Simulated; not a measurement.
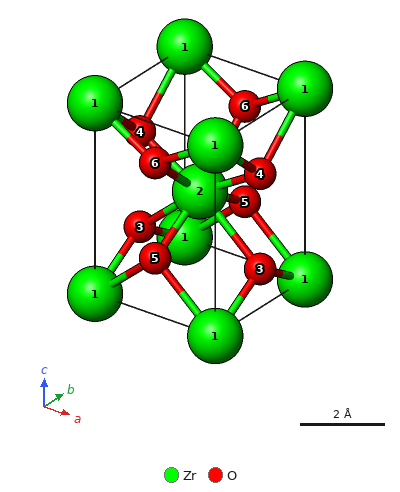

**Figure 1.** The structure (ball-and-stick view of the cell of the calculation, seen at an oblique angle; atoms are numbered from 1 in the order of the input).

# ZrO₂: single-point calculation

ZrO₂ (P4₂/nmc, 6 atoms in the cell), computed with DFT, PBE, plane waves, PAW, no spin polarisation.

The structure derives from an entry of the Crystallography Open Database. Some settings of this run were made unusual or wrong on purpose. Figures and captions count atoms from 1; the log counts them from 0 in places.

## Input file
```yaml
crystal:
  lattice:
    - [3.5961, 0.0, 0.0]
    - [0.0, 3.5961, 0.0]
    - [0.0, 0.0, 5.177]
  atoms:
    - { symbol: Zr, position: [0.0, 0.0, 0.0] }
    - { symbol: Zr, position: [0.5, 0.5, 0.5] }
    - { symbol: O, position: [0.0, 0.5, 0.203] }
    - { symbol: O, position: [0.0, 0.5, 0.703] }
    - { symbol: O, position: [0.5, 0.0, 0.297] }
    - { symbol: O, position: [0.5, 0.0, 0.797] }
basis:
  ecutwfc: 420
kpoints:
  mp_grid: { grid: [6, 5, 7] }
hamiltonian:
  xc: pbe
scf:
  occupations: { method: gaussian, width: 0.05 }
  max_iter: 50
output:
  forces: true
  eigenvalues: true
  stress: true
```

Run on 2 threads of AMD EPYC (Zen 5), 32 GiB of memory available, shared host.

Command:
```bash
dft run input.yaml --threads 2 --pin off --max-ram 5120MiB --backend cpu --events-out ev --progress --plain --runs-dir out
```

## What the program printed
```
Warning: crystal.symmetry: narrowed to the stabiliser of the k-point mesh — unitary ops 16 → 8; excluded 8 operations that carry a point of the 6×5×7 mesh (shift [0, 0, 0]) off the mesh (the run samples exactly the mesh kpoints.mp_grid names, as under crystal.symmetry.detect: false, and its converged state has the mesh's symmetry, not the crystal's; ε∞, the Born charges and the force constants of a linear response (`dielectric:` by the response, `phonons.method: dfpt`) are averaged over those of the crystal's operations that the state keeps within a tolerance, where `mesh_tensors`, `unaveraged_element` or `gamma_mean_max_change_ev_ang2` stands beside them; a row that `dielectric.field_direction` solves alone is averaged likewise, with nothing beside; a Γ-centred mesh of equal divisions is mapped onto itself by every operation and keeps the whole group, as does a half-shifted one under kpoints.further_shifts: images)
Engine: dft, x86_64-unknown-linux-gnu
Pseudopotentials: kind: paw
Pseudopotential: Zr, paw, valence charge 12, recommended cutoff 420 eV (normal), Zr.paw
Pseudopotential: O, paw, valence charge 6, recommended cutoff 420 eV (normal), O.paw
Functional definition: PBE
  parameter kappa = 0.804
  parameter beta = 0.06672455060314922
  exchange = pbe_x(kappa = kappa, mu = beta*pi^2/3)
  correlation = pbe_c(beta = beta)
Crystal: 6 atoms, lattice volume = 66.949 Å³
Basis set: ecut = 420 eV, 1297 PW (Γ), exchange–correlation on 50×50×72 points (8 copies of the dense FFT grid, shifted against one another)
Bands: 30, of which v1, the nominal top of the filled ones, is band 24 counted from 1 (23 counted from 0)
Symmetry: 8 space group operations
k-points: 48 of 210
Non-local potential: Zr, projectors of the file, l = 0: 3, l = 1: 2, l = 2: 2, l = 3: 2
Non-local potential: O, projectors of the file, l = 0: 2, l = 1: 2, l = 2: 1
PAW form: soft (Blöchl's): semilocal exchange-correlation on the pseudo side does not see the compensation charge
PAW one-centre angular grid: Zr, 590 points (default); XC on 64 Gauss nodes
PAW one-centre angular grid: O, 110 points (default); XC on 64 Gauss nodes
Initial density: superposition of atomic densities (neutral atoms: chi_scale 0, normalization atom), corrected by the library's trained network
Initial wavefunctions: pseudopotential atomic-orbital guess
Functional: x = pbe(κ = 0.804, μ = 0.2195149727645171), c = pbe(β = 0.06672455060314922)
SCF iter   1: F=—  HF=-10647.804100 eV  |F-HF|=—  |Δ(HF+E_count)|=         —  Δρ=3.24e-3  dr2=1.54e-3  ethr=1.77e-3  ⟨swp⟩=5.1  Hψ=5946  notcnv=0
preconditioner: auto → Resta (q_TF=auto, 2.581 Å⁻¹)  ε∞=4.2  [insulator: Δε(μ)=4.024 eV  Ē_g=16.762 eV  σ=0.050 eV  W_gap=1.00  n_scr=20 (ndim 8)  ℏωp=30.1 eV  f_vac=0.019  D(μ)=0.00/eV (n_scr^D=0)  ε∞_Penn≈4.2]
SCF iter   2: F=—  HF=-10647.803953 eV  |F-HF|=—  |Δ(HF+E_count)|=   1.47e-4  Δρ=1.65e-3  dr2=4.17e-4  ethr=3.22e-6  ⟨swp⟩=2.4  Hψ=2726  notcnv=0
SCF iter   3: F=—  HF=-10647.804189 eV  |F-HF|=—  |Δ(HF+E_count)|=   2.36e-4  Δρ=3.00e-4  dr2=3.66e-5  ethr=8.68e-7  ⟨swp⟩=2.0  Hψ=2131  notcnv=0
automatic band count: iteration 3 solves 28 bands in place of 30: the levels show a gap, and the empty bands left out lie too high to hold charge; the band table lists the bands solved (type scf.n_extra_bands for more)
SCF iter   4: F=—  HF=-10647.804218 eV  |F-HF|=—  |Δ(HF+E_count)|=   2.88e-5  Δρ=8.00e-5  dr2=2.27e-6  ethr=7.63e-8  ⟨swp⟩=2.0  Hψ=2112  notcnv=0
iter 5 did not close the SCF: its close was put off for the readings that it lacked (scf_convergence_deferred on its scf_iter line)
SCF iter   5: F=-10647.804220 eV  HF=-10647.804220 eV  |F-HF|=7.83e-8  |Δ(HF+E_count)|=   1.82e-6  Δρ=1.66e-5  dr2=8.34e-8  ethr=4.72e-9  ⟨swp⟩=2.4  Hψ=2225  notcnv=0
SCF iter   6: F=-10647.804220 eV  HF=-10647.804220 eV  |F-HF|=1.06e-8  |Δ(HF+E_count)|=   8.38e-8  Δρ=5.79e-6  dr2=1.15e-8  ethr=1.74e-10  ⟨swp⟩=2.6  Hψ=4859  notcnv=0
SCF 1 converged in 6 iterations: F = -10647.804220 eV  dr2 = 1.15e-8
  greatest PAW one-centre occupation: 0.995 electrons in one spin orbital (limit 2), on the Zr atom at site 1 (counted from 0), in its partial waves of l = 0
```

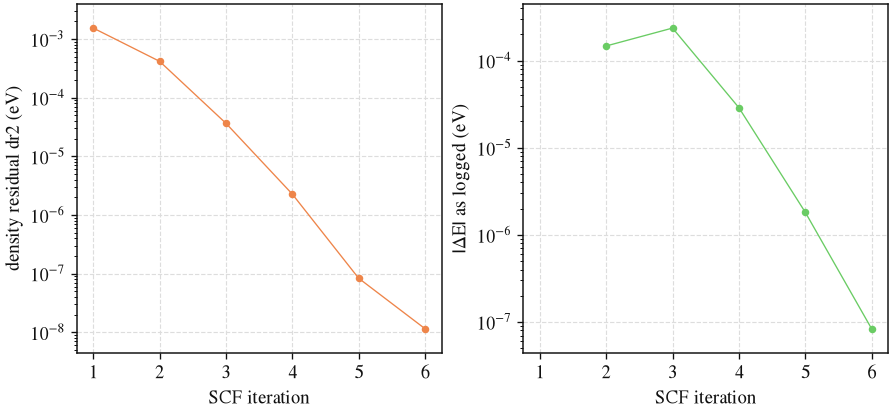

**Figure 2.** Convergence of the self-consistent field: density residual dr2 and size of the energy change against the SCF iteration. The residual falls at every step.

```
SCF converged after 6 iterations
Free energy (F): -10647.804220 eV
Harris-Foulkes:  -10647.804220 eV  (|F-HF|=1.06e-8)
Internal energy: -10647.804220 eV  (E = F + TS)
E sigma→0 (E₀):  -10647.804220 eV
Fermi energy:    13.324960 eV
--- Per-component energies (eV) ---
  E_band       = -136.133762
  E_kinetic    = 1376.649138
  E_local      = -2327.261674  (includes V_loc(G=0)·N_el)
  E_nonlocal   = 342.947641
  E_hartree    = 768.889391
  E_xc         = -624.170247
  E_vxc        = -765.989398  (∫ρ·V_xc dr)
  E_paw        = -6537.998123  (= ΣΔE_a)
  E_vpaw       = -300.269961  (= ΣTr[D̂ρ^β])
  E_aug_tail   = 0.010059  (compensation charges beyond the density's cutoff)
  E_ewald      = -3646.870405
  E_smearing   = -0.000000  (= −TS)
  E_closure    = -0.000000  (closes the sum)
  Σ components = -10647.804220   (vs F -10647.804220, Δ=0.00e0)
--- Forces (eV/Å), atoms counted from 1 ---
  atom   1  Zr     0.00000000     0.00000000     0.00015697
  atom   2  Zr     0.00000000     0.00000000    -0.00015697
  atom   3  O      0.00000000     0.00000000    -0.04062432
  atom   4  O      0.00000000     0.00000000    -0.04078921
  atom   5  O      0.00000000     0.00000000     0.04062432
  atom   6  O      0.00000000     0.00000000     0.04078921
  max |Σ_I F_I| component: 6.94e-18 eV/Å
--- Stress (GPa, compression-positive) ---
        4.962319       0.000000       0.000000
        0.000000       4.962789       0.000000
        0.000000       0.000000       5.904139
  P = ⅓ Tr σ = 5.2764 GPa (52.764 kbar)
--- Band table (eV; the first three rows and the last of 48) ---
  k-point 0: bands = ["-36.1032", "-36.0475", "-14.6747", "-14.1250", "-14.1250", "-13.9998", "-13.9690", "-13.9690", "-6.2794", "-5.0434", "-4.3565", "-4.0507", "6.3127", "6.6426", "6.7844", "6.7844", "8.8564", "8.8564", "10.0443", "10.0443", "10.7765", "11.2026", "11.2027", "11.2038", "15.3340", "15.8582", "16.4435", "16.5867"]
  k-point 1: bands = ["-36.1005", "-36.0502", "-14.6454", "-14.1174", "-14.1174", "-14.0384", "-13.9768", "-13.9768", "-6.1895", "-4.9999", "-4.4653", "-4.1033", "6.4828", "6.8323", "6.8424", "6.8424", "8.6139", "8.6139", "10.2500", "10.2500", "10.4423", "10.8984", "11.2193", "11.2194", "15.3864", "15.9385", "16.4682", "16.5119"]
  k-point 2: bands = ["-36.0928", "-36.0580", "-14.5616", "-14.1430", "-14.0961", "-14.0961", "-13.9986", "-13.9986", "-5.9371", "-4.8751", "-4.7546", "-4.2530", "6.9731", "7.0147", "7.0147", "7.3708", "8.1569", "8.1569", "9.6316", "10.1218", "10.5822", "10.5822", "11.2560", "11.2561", "15.5373", "16.1461", "16.3116", "16.5282"]
  k-point 47: bands = ["-36.0432", "-36.0432", "-14.5310", "-14.5310", "-14.4127", "-14.4127", "-14.1317", "-14.1317", "-4.6133", "-4.6133", "-4.4456", "-4.4456", "6.9834", "6.9834", "7.6286", "7.6286", "9.0350", "9.0350", "9.6422", "9.6422", "10.1800", "10.1800", "11.1540", "11.1540", "16.4501", "16.4501", "16.7583", "16.7583"]
```

## Outcome

```json
{"quantity": "outcome", "value": "converged"}
{"quantity": "space group (tolerance 0.01 Å)", "value": "P4₂/nmc (137)"}
{"quantity": "electrons treated", "value": "48"}
{"quantity": "free energy", "value": "−10647.8042 eV"}
{"quantity": "Fermi energy", "value": "13.325 eV"}
{"quantity": "gap on the k-point mesh", "value": "4.02 eV"}
{"quantity": "pressure", "value": "5.28 GPa"}
{"quantity": "largest force (length of the vector)", "value": "0.041 eV/Å"}
{"quantity": "wall time", "value": "0.76 s (CPU time 1.4 s)"}
{"quantity": "peak memory", "value": "0.43 GiB"}
```

This input holds a deliberate fault: a mesh that breaks the symmetry (`kpoints.mp_grid.grid`). It hardly changed the energy here: the run converged to that of the sound run within 1 meV per atom. Warnings of the run: the k-point mesh lowers the symmetry that the run can use.
